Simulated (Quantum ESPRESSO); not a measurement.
Band-structure run, with input and output: Ti (part 1 of 2)

- system: Ti (P6₃/mmc, 2 atoms in the cell)
- method: Kohn-Sham DFT of a periodic cell, PBE, PseudoDojo 0.4.1 SR PBE standard, no spin polarisation (Quantum ESPRESSO 7.5)

The structure derives from an entry of the Crystallography Open Database.

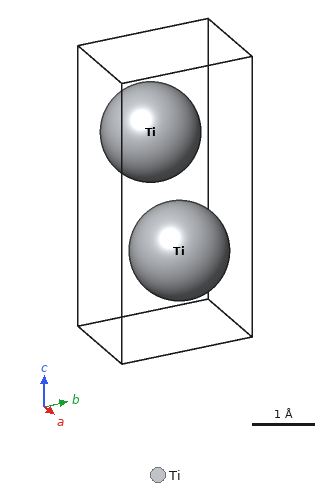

The structure as given in the input (spheres-only view of the cell of the calculation, seen slightly off an axis).

The input
```
&CONTROL
  calculation = 'scf'
  prefix = 'pwscf'
  outdir = './tmp'
  pseudo_dir = './pseudo'
  tprnfor = .true.
  tstress = .true.
  disk_io = 'low'
/
&SYSTEM
  ibrav = 0
  nat = 2
  ntyp = 1
  ecutwfc = 84
  nbnd = 19
  occupations = 'smearing'
  smearing = 'fd'
  degauss = 0.00367493
/
&ELECTRONS
  conv_thr = 4d-10
  electron_maxstep = 120
  mixing_beta = 0.5
/
ATOMIC_SPECIES
Ti    47.8670 Ti.upf
CELL_PARAMETERS angstrom
   2.9500000000    0.0000000000    0.0000000000
  -1.4750000000    2.5547749412    0.0000000000
   0.0000000000    0.0000000000    4.6800000000
ATOMIC_POSITIONS crystal
Ti     0.6666666667    0.3333333333    0.7500000000
Ti     0.3333333333    0.6666666667    0.2500000000
K_POINTS automatic
10 10 6 0 0 0
```

File bands.in
```
&CONTROL
  calculation = 'bands'
  prefix = 'pwscf'
  outdir = './tmp'
  pseudo_dir = './pseudo'
  disk_io = 'low'
  verbosity = 'high'
/
&SYSTEM
  ibrav = 0
  nat = 2
  ntyp = 1
  ecutwfc = 84
  nbnd = 19
  occupations = 'smearing'
  smearing = 'fd'
  degauss = 0.00367493
/
&ELECTRONS
  conv_thr = 1d-08
  electron_maxstep = 120
  mixing_beta = 0.5
  diago_full_acc = .true.
/
ATOMIC_SPECIES
Ti    47.8670 Ti.upf
CELL_PARAMETERS angstrom
   2.9500000000    0.0000000000    0.0000000000
  -1.4750000000    2.5547749412    0.0000000000
   0.0000000000    0.0000000000    4.6800000000
ATOMIC_POSITIONS crystal
Ti     0.6666666667    0.3333333333    0.7500000000
Ti     0.3333333333    0.6666666667    0.2500000000
K_POINTS crystal
60
 0.0000000000  0.0000000000  0.0000000000 1
 0.0714285714  0.0000000000  0.0000000000 1
 0.1428571429  0.0000000000  0.0000000000 1
 0.2142857143  0.0000000000  0.0000000000 1
 0.2857142857  0.0000000000  0.0000000000 1
 0.3571428571  0.0000000000  0.0000000000 1
 0.4285714286  0.0000000000  0.0000000000 1
 0.5000000000  0.0000000000  0.0000000000 1
 0.4583333333  0.0833333333  0.0000000000 1
 0.4166666667  0.1666666667  0.0000000000 1
 0.3750000000  0.2500000000  0.0000000000 1
 0.3333333333  0.3333333333  0.0000000000 1
 0.2962962963  0.2962962963  0.0000000000 1
 0.2592592593  0.2592592593  0.0000000000 1
 0.2222222222  0.2222222222  0.0000000000 1
 0.1851851852  0.1851851852  0.0000000000 1
 0.1481481481  0.1481481481  0.0000000000 1
 0.1111111111  0.1111111111  0.0000000000 1
 0.0740740741  0.0740740741  0.0000000000 1
 0.0370370370  0.0370370370  0.0000000000 1
 0.0000000000  0.0000000000  0.0000000000 1
 0.0000000000  0.0000000000  0.1250000000 1
 0.0000000000  0.0000000000  0.2500000000 1
 0.0000000000  0.0000000000  0.3750000000 1
 0.0000000000  0.0000000000  0.5000000000 1
 0.0625000000  0.0000000000  0.5000000000 1
 0.1250000000  0.0000000000  0.5000000000 1
 0.1875000000  0.0000000000  0.5000000000 1
 0.2500000000  0.0000000000  0.5000000000 1
 0.3125000000  0.0000000000  0.5000000000 1
 0.3750000000  0.0000000000  0.5000000000 1
 0.4375000000  0.0000000000  0.5000000000 1
 0.5000000000  0.0000000000  0.5000000000 1
 0.4666666667  0.0666666667  0.5000000000 1
 0.4333333333  0.1333333333  0.5000000000 1
 0.4000000000  0.2000000000  0.5000000000 1
 0.3666666667  0.2666666667  0.5000000000 1
 0.3333333333  0.3333333333  0.5000000000 1
 0.3030303030  0.3030303030  0.5000000000 1
 0.2727272727  0.2727272727  0.5000000000 1
 0.2424242424  0.2424242424  0.5000000000 1
 0.2121212121  0.2121212121  0.5000000000 1
 0.1818181818  0.1818181818  0.5000000000 1
 0.1515151515  0.1515151515  0.5000000000 1
 0.1212121212  0.1212121212  0.5000000000 1
 0.0909090909  0.0909090909  0.5000000000 1
 0.0606060606  0.0606060606  0.5000000000 1
 0.0303030303  0.0303030303  0.5000000000 1
 0.0000000000  0.0000000000  0.5000000000 1
 0.5000000000  0.0000000000  0.5000000000 1
 0.5000000000  0.0000000000  0.4000000000 1
 0.5000000000  0.0000000000  0.3000000000 1
 0.5000000000  0.0000000000  0.2000000000 1
 0.5000000000  0.0000000000  0.1000000000 1
 0.5000000000  0.0000000000  0.0000000000 1
 0.3333333333  0.3333333333  0.0000000000 1
 0.3333333333  0.3333333333  0.1250000000 1
 0.3333333333  0.3333333333  0.2500000000 1
 0.3333333333  0.3333333333  0.3750000000 1
 0.3333333333  0.3333333333  0.5000000000 1
```

Machine: 1 thread of Arm Neoverse V2, 24 GiB of memory available, shared host.

Run as:
```bash
OMP_NUM_THREADS=1 pw.x -in pw.in > pw.out
OMP_NUM_THREADS=1 pw.x -in bands.in > bands.out
```

What the program printed
```
This program is part of the open-source Quantum ESPRESSO suite
     for quantum simulation of materials; please cite
         "P. Giannozzi et al., J. Phys.:Condens. Matter 21 395502 (2009);
         "P. Giannozzi et al., J. Phys.:Condens. Matter 29 465901 (2017);
         "P. Giannozzi et al., J. Chem. Phys. 152 154105 (2020);
          URL
     in publications or presentations arising from this work. More details at

     Message from routine setup:
     using ibrav=0 with symmetry is DISCOURAGED, use correct ibrav instead

     G-vector sticks info
     --------------------
     sticks:   dense  smooth     PW     G-vecs:    dense   smooth      PW
     Sum         721     721    211                24711    24711    3981

     Using Slab Decomposition

     bravais-lattice index     =            0
     lattice parameter (alat)  =       5.5747  a.u.
     unit-cell volume          =     238.0220 (a.u.)^3
     number of atoms/cell      =            2
     number of atomic types    =            1
     number of electrons       =        24.00
     number of Kohn-Sham states=           19
     kinetic-energy cutoff     =      84.0000  Ry
     charge density cutoff     =     336.0000  Ry
     scf convergence threshold =      4.0E-10
     mixing beta               =       0.5000
     number of iterations used =            8  plain     mixing
     Exchange-correlation= PBE
                           (   1   4   3   4   0   0   0)

     celldm(1)=   5.574692  celldm(2)=   0.000000  celldm(3)=   0.000000
     celldm(4)=   0.000000  celldm(5)=   0.000000  celldm(6)=   0.000000

     crystal axes: (cart. coord. in units of alat)
               a(1) = (   1.000000   0.000000   0.000000 )
               a(2) = (  -0.500000   0.866025   0.000000 )
               a(3) = (   0.000000   0.000000   1.586441 )

     reciprocal axes: (cart. coord. in units 2 pi/alat)
               b(1) = (  1.000000  0.577350 -0.000000 )
               b(2) = (  0.000000  1.154701  0.000000 )
               b(3) = (  0.000000 -0.000000  0.630342 )

     PseudoPot. # 1 for Ti read from file:
     Ti.upf
     Pseudo is Norm-conserving + core correction, Zval = 12.0
     Generated using ONCVPSP code by D. R. Hamann
     Using radial grid of 1586 points,  6 beta functions with:
                l(1) =   0
                l(2) =   0
                l(3) =   1
                l(4) =   1
                l(5) =   2
                l(6) =   2

     atomic species   valence    mass     pseudopotential
     Ti               12.00    47.86700     Ti( 1.00)

     24 Sym. Ops., with inversion, found (12 have fractional translation)

   Cartesian axes

     site n.     atom                  positions (alat units)
         1        Ti     tau(   1) = (   0.5000000   0.2886751   1.1898305  )
         2        Ti     tau(   2) = (  -0.0000000   0.5773503   0.3966102  )

     number of k points=    56  Fermi-Dirac smearing, width (Ry)=  0.0037
                       cart. coord. in units 2pi/alat
        k(    1) = (   0.0000000   0.0000000   0.0000000), wk =   0.0033333
        k(    2) = (   0.0000000   0.0000000   0.1050570), wk =   0.0066667
        k(    3) = (   0.0000000   0.0000000   0.2101140), wk =   0.0066667
        k(    4) = (   0.0000000   0.0000000  -0.3151709), wk =   0.0033333
        k(    5) = (   0.0000000   0.1154701   0.0000000), wk =   0.0200000
        k(    6) = (   0.0000000   0.1154701   0.1050570), wk =   0.0400000
        k(    7) = (   0.0000000   0.1154701   0.2101140), wk =   0.0400000
        k(    8) = (   0.0000000   0.1154701  -0.3151709), wk =   0.0200000
        k(    9) = (   0.0000000   0.2309401   0.0000000), wk =   0.0200000
        k(   10) = (   0.0000000   0.2309401   0.1050570), wk =   0.0400000
        k(   11) = (   0.0000000   0.2309401   0.2101140), wk =   0.0400000
        k(   12) = (   0.0000000   0.2309401  -0.3151709), wk =   0.0200000
        k(   13) = (   0.0000000   0.3464102   0.0000000), wk =   0.0200000
        k(   14) = (   0.0000000   0.3464102   0.1050570), wk =   0.0400000
        k(   15) = (   0.0000000   0.3464102   0.2101140), wk =   0.0400000
        k(   16) = (   0.0000000   0.3464102  -0.3151709), wk =   0.0200000
        k(   17) = (   0.0000000   0.4618802   0.0000000), wk =   0.0200000
        k(   18) = (   0.0000000   0.4618802   0.1050570), wk =   0.0400000
        k(   19) = (   0.0000000   0.4618802   0.2101140), wk =   0.0400000
        k(   20) = (   0.0000000   0.4618802  -0.3151709), wk =   0.0200000
        k(   21) = (   0.0000000  -0.5773503   0.0000000), wk =   0.0100000
        k(   22) = (   0.0000000  -0.5773503   0.1050570), wk =   0.0200000
        k(   23) = (   0.0000000  -0.5773503   0.2101140), wk =   0.0200000
        k(   24) = (   0.0000000  -0.5773503  -0.3151709), wk =   0.0100000
        k(   25) = (   0.1000000   0.1732051   0.0000000), wk =   0.0200000
        k(   26) = (   0.1000000   0.1732051   0.1050570), wk =   0.0400000
        k(   27) = (   0.1000000   0.1732051   0.2101140), wk =   0.0400000
        k(   28) = (   0.1000000   0.1732051  -0.3151709), wk =   0.0200000
        k(   29) = (   0.1000000   0.2886751   0.0000000), wk =   0.0400000
        k(   30) = (   0.1000000   0.2886751   0.1050570), wk =   0.0800000
        k(   31) = (   0.1000000   0.2886751   0.2101140), wk =   0.0800000
        k(   32) = (   0.1000000   0.2886751  -0.3151709), wk =   0.0400000
        k(   33) = (   0.1000000   0.4041452   0.0000000), wk =   0.0400000
        k(   34) = (   0.1000000   0.4041452   0.1050570), wk =   0.0800000
        k(   35) = (   0.1000000   0.4041452   0.2101140), wk =   0.0800000
        k(   36) = (   0.1000000   0.4041452  -0.3151709), wk =   0.0400000
        k(   37) = (   0.1000000   0.5196152   0.0000000), wk =   0.0400000
        k(   38) = (   0.1000000   0.5196152   0.1050570), wk =   0.0800000
        k(   39) = (   0.1000000   0.5196152   0.2101140), wk =   0.0800000
        k(   40) = (   0.1000000   0.5196152  -0.3151709), wk =   0.0400000
        k(   41) = (   0.2000000   0.3464102   0.0000000), wk =   0.0200000
        k(   42) = (   0.2000000   0.3464102   0.1050570), wk =   0.0400000
        k(   43) = (   0.2000000   0.3464102   0.2101140), wk =   0.0400000
        k(   44) = (   0.2000000   0.3464102  -0.3151709), wk =   0.0200000
        k(   45) = (   0.2000000   0.4618802   0.0000000), wk =   0.0400000
        k(   46) = (   0.2000000   0.4618802   0.1050570), wk =   0.0800000
        k(   47) = (   0.2000000   0.4618802   0.2101140), wk =   0.0800000
        k(   48) = (   0.2000000   0.4618802  -0.3151709), wk =   0.0400000
        k(   49) = (   0.2000000   0.5773503   0.0000000), wk =   0.0200000
        k(   50) = (   0.2000000   0.5773503   0.1050570), wk =   0.0400000
        k(   51) = (   0.2000000   0.5773503   0.2101140), wk =   0.0400000
        k(   52) = (   0.2000000   0.5773503  -0.3151709), wk =   0.0200000
        k(   53) = (   0.3000000   0.5196152   0.0000000), wk =   0.0200000
        k(   54) = (   0.3000000   0.5196152   0.1050570), wk =   0.0400000
        k(   55) = (   0.3000000   0.5196152   0.2101140), wk =   0.0400000
        k(   56) = (   0.3000000   0.5196152  -0.3151709), wk =   0.0200000

     Dense  grid:    24711 G-vectors     FFT dimensions: (  36,  36,  54)

     Initial potential from superposition of free atoms

     starting charge      23.9968, renormalised to      24.0000
     Starting wfcs are   20 randomized atomic wfcs

     Self-consistent Calculation

     iteration #  1     ecut=    84.00 Ry     beta= 0.50
     Davidson diagonalization with overlap
     ethr =  1.00E-02,  avg # of iterations =  3.1

     Threshold (ethr) on eigenvalues was too large:
     Diagonalizing with lowered threshold

     Davidson diagonalization with overlap
     ethr =  2.14E-04,  avg # of iterations =  3.8

     total energy              =    -237.40205316 Ry
     estimated scf accuracy    <       0.08449509 Ry

     iteration #  2     ecut=    84.00 Ry     beta= 0.50
     Davidson diagonalization with overlap
     ethr =  3.52E-04,  avg # of iterations =  2.1

     total energy              =    -237.42089381 Ry
     estimated scf accuracy    <       0.00283258 Ry

     iteration #  3     ecut=    84.00 Ry     beta= 0.50
     Davidson diagonalization with overlap
     ethr =  1.18E-05,  avg # of iterations =  3.6

     total energy              =    -237.42122585 Ry
     estimated scf accuracy    <       0.00058908 Ry

     iteration #  4     ecut=    84.00 Ry     beta= 0.50
     Davidson diagonalization with overlap
     ethr =  2.45E-06,  avg # of iterations =  2.6

     total energy              =    -237.42128048 Ry
     estimated scf accuracy    <       0.00015796 Ry

     iteration #  5     ecut=    84.00 Ry     beta= 0.50
     Davidson diagonalization with overlap
     ethr =  6.58E-07,  avg # of iterations =  2.5

     total energy              =    -237.42132906 Ry
     estimated scf accuracy    <       0.00002707 Ry

     iteration #  6     ecut=    84.00 Ry     beta= 0.50
     Davidson diagonalization with overlap
     ethr =  1.13E-07,  avg # of iterations =  2.0

     total energy              =    -237.42133356 Ry
     estimated scf accuracy    <       0.00000019 Ry

     iteration #  7     ecut=    84.00 Ry     beta= 0.50
     Davidson diagonalization with overlap
     ethr =  8.08E-10,  avg # of iterations =  5.3

     total energy              =    -237.42133385 Ry
     estimated scf accuracy    <       0.00000049 Ry

     iteration #  8     ecut=    84.00 Ry     beta= 0.50
     Davidson diagonalization with overlap
     ethr =  8.08E-10,  avg # of iterations =  2.2

     total energy              =    -237.42133390 Ry
     estimated scf accuracy    <       0.00000003 Ry

     iteration #  9     ecut=    84.00 Ry     beta= 0.50
     Davidson diagonalization with overlap
     ethr =  1.12E-10,  avg # of iterations =  4.1

     End of self-consistent calculation

          k = 0.0000 0.0000 0.0000 (  3067 PWs)   bands (ev):

   -43.6868 -43.5580 -20.2764 -19.6612 -19.6612 -19.6020 -19.5654 -19.5654
     7.0139  10.5197  13.8709  13.9442  13.9442  14.0433  14.4308  14.4308
    14.7834  14.7834  16.2796

          k = 0.0000 0.0000 0.1051 (  3074 PWs)   bands (ev):

   -43.6783 -43.5667 -20.2329 -19.6548 -19.6548 -19.6489 -19.5719 -19.5719
     7.2432  10.3813  13.5312  13.8523  13.8523  13.9182  14.3123  14.3123
    15.0203  15.0203  16.2868

          k = 0.0000 0.0000 0.2101 (  3110 PWs)   bands (ev):

   -43.6549 -43.5905 -20.1128 -19.7758 -19.6374 -19.6374 -19.5895 -19.5895
     7.8947   9.8091  13.1525  13.5987  13.7779  13.7779  14.0638  14.0638
    15.4870  15.4870  16.2087

          k = 0.0000 0.0000-0.3152 (  3122 PWs)   bands (ev):

   -43.6228 -43.6228 -19.9459 -19.9459 -19.6134 -19.6134 -19.6134 -19.6134
     8.8434   8.8434  13.2510  13.2510  13.8532  13.8532  13.8532  13.8532
    15.9315  15.9315  15.9315

          k = 0.0000 0.1155 0.0000 (  3080 PWs)   bands (ev):

   -43.6776 -43.5543 -20.2557 -19.7037 -19.6753 -19.6109 -19.6095 -19.5711
     7.2890  10.7341  13.4061  13.5376  14.1378  14.2647  14.3781  14.6028
    14.6273  14.6363  16.3560

          k = 0.0000 0.1155 0.1051 (  3077 PWs)   bands (ev):

   -43.6694 -43.5627 -20.2157 -19.6962 -19.6724 -19.6684 -19.5984 -19.5781
     7.5118  10.6060  13.1091  13.5440  14.0090  14.0098  14.2906  14.4622
    14.9401  14.9762  16.3438

          k = 0.0000 0.1155 0.2101 (  3081 PWs)   bands (ev):

   -43.6470 -43.5854 -20.1055 -19.7951 -19.6731 -19.6494 -19.6147 -19.5973
     8.1463  10.0362  12.8649  13.5337  13.6187  13.9220  14.0822  14.2143
    15.4369  15.4908  16.2240

          k = 0.0000 0.1155-0.3152 (  3092 PWs)   bands (ev):
```

Run time: the PBE band structure behind this (2 atoms in its input) needed 79 s (wall time) on one thread of Arm Neoverse V2. The machine was shared, so the time is rough.
